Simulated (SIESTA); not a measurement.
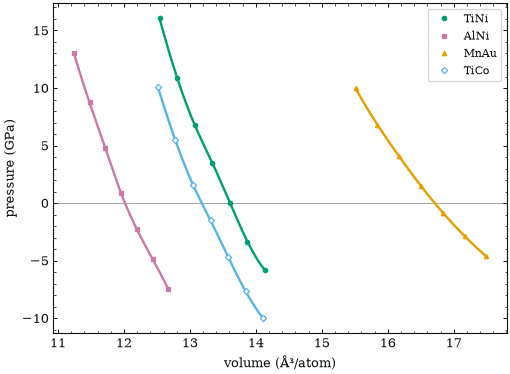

The plot gives the computed pressure against volume, with one curve for each compound, for AlNi, MnAu, TiCo and TiNi (all in space group Pm-3m (No. 221)).

How it was computed, with SIESTA 5.4.2: DFT in numerical atomic orbitals with pseudopotentials, collinear spins; energies at scaled volumes of the given cell, shape and fractions fixed, counted from the fit's minimum, third-order Birch-Murnaghan fit. Level: PBE, collinear spin.

```
       setting        value
   occupations  Fermi–Dirac
smearing width      0.05 eV
```

Settings that differ: TiNi: k mesh 6×6×6, potentials PseudoDojo-0.4-standard, converted-to-PSML; AlNi: k mesh 9×9×9, potentials PseudoDojo-0.4-standard, converted-to-PSML; MnAu: k mesh 8×8×8, potentials PseudoDojo-0.4-standard, converted-to-PSML; TiCo: k mesh 9×9×9, potentials PseudoDojo-0.4-standard,-converted-to PSML,-two-zetas-on-semicore-shells.

Question: Order the curves by fitted equilibrium volume, smallest first.

Answer: AlNi 12.026, TiCo 13.181, TiNi 13.600, MnAu 16.714 Å³/atom.

Question: For TiNi: what does the pressure do across the range?

Answer: It falls from 16.07 GPa at volume 12.54 Å³/atom to −5.83 GPa at 14.14 Å³/atom, and changes sign near 13.61 Å³/atom.

Note: coarse k mesh (TiNi); mulliken charges of long orbitals; short basis over semicore shells; spin-orbit coupling left out, heavy elements (MnAu).

The computed values:

TiNi:
```json
{"volume (Å³/atom)": "12.54", "pressure (GPa)": "16.07"}
{"volume (Å³/atom)": "12.81", "pressure (GPa)": "10.90"}
{"volume (Å³/atom)": "13.07", "pressure (GPa)": "6.79"}
{"volume (Å³/atom)": "13.34", "pressure (GPa)": "3.50"}
{"volume (Å³/atom)": "13.61", "pressure (GPa)": "0.03"}
{"volume (Å³/atom)": "13.87", "pressure (GPa)": "-3.35"}
{"volume (Å³/atom)": "14.14", "pressure (GPa)": "-5.83"}
```

AlNi:
```json
{"volume (Å³/atom)": "11.24", "pressure (GPa)": "13.07"}
{"volume (Å³/atom)": "11.48", "pressure (GPa)": "8.75"}
{"volume (Å³/atom)": "11.72", "pressure (GPa)": "4.77"}
{"volume (Å³/atom)": "11.96", "pressure (GPa)": "0.86"}
{"volume (Å³/atom)": "12.20", "pressure (GPa)": "-2.28"}
{"volume (Å³/atom)": "12.43", "pressure (GPa)": "-4.87"}
{"volume (Å³/atom)": "12.67", "pressure (GPa)": "-7.50"}
```

MnAu:
```json
{"volume (Å³/atom)": "15.51", "pressure (GPa)": "9.96"}
{"volume (Å³/atom)": "15.84", "pressure (GPa)": "6.81"}
{"volume (Å³/atom)": "16.17", "pressure (GPa)": "4.05"}
{"volume (Å³/atom)": "16.50", "pressure (GPa)": "1.49"}
{"volume (Å³/atom)": "16.83", "pressure (GPa)": "-0.82"}
{"volume (Å³/atom)": "17.16", "pressure (GPa)": "-2.86"}
{"volume (Å³/atom)": "17.49", "pressure (GPa)": "-4.64"}
```

TiCo:
```json
{"volume (Å³/atom)": "12.51", "pressure (GPa)": "10.09"}
{"volume (Å³/atom)": "12.78", "pressure (GPa)": "5.44"}
{"volume (Å³/atom)": "13.05", "pressure (GPa)": "1.59"}
{"volume (Å³/atom)": "13.31", "pressure (GPa)": "-1.50"}
{"volume (Å³/atom)": "13.58", "pressure (GPa)": "-4.69"}
{"volume (Å³/atom)": "13.85", "pressure (GPa)": "-7.68"}
{"volume (Å³/atom)": "14.11", "pressure (GPa)": "-10.02"}
```
